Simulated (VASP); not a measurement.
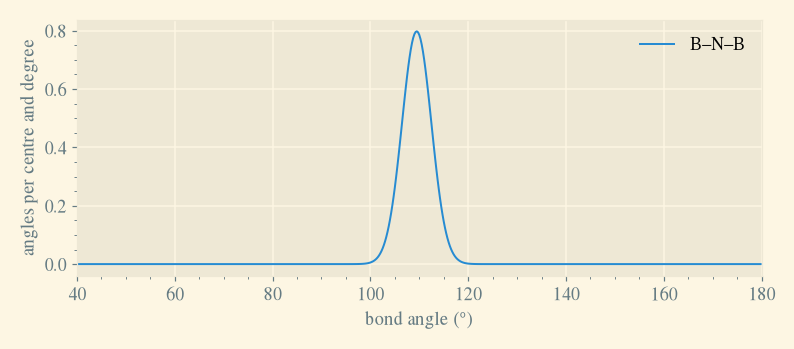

Bond-angle distributions computed from the structure of BN; each angle is a Gaussian of σ = 3.0°. Bonds counted: B–N up to 1.80 Å. Structure used: the geometry relaxed with VASP Kohn-Sham DFT of a periodic cell, B3LYP, VASP PAW PBE potentials, recommended in VASP 6.6.1.

Give the groups of angles for each curve.

B–N–B: 109° (6 per centre)

What coordination geometry do the angles point to, counting the bonds named above alone?

N has 4 B neighbours in a tetrahedral arrangement.

The structure has space group F-43m (No. 216); other forms of this composition would give other results.

The B3LYP cell relaxation behind this (2 atoms in its input) took 6 min (wall time) on one MPI rank of AMD EPYC 7R13 (Zen 3). Launch command: `mpirun -np 1 vasp_std > vasp.out`. The host was shared with other jobs, which can slow a run.
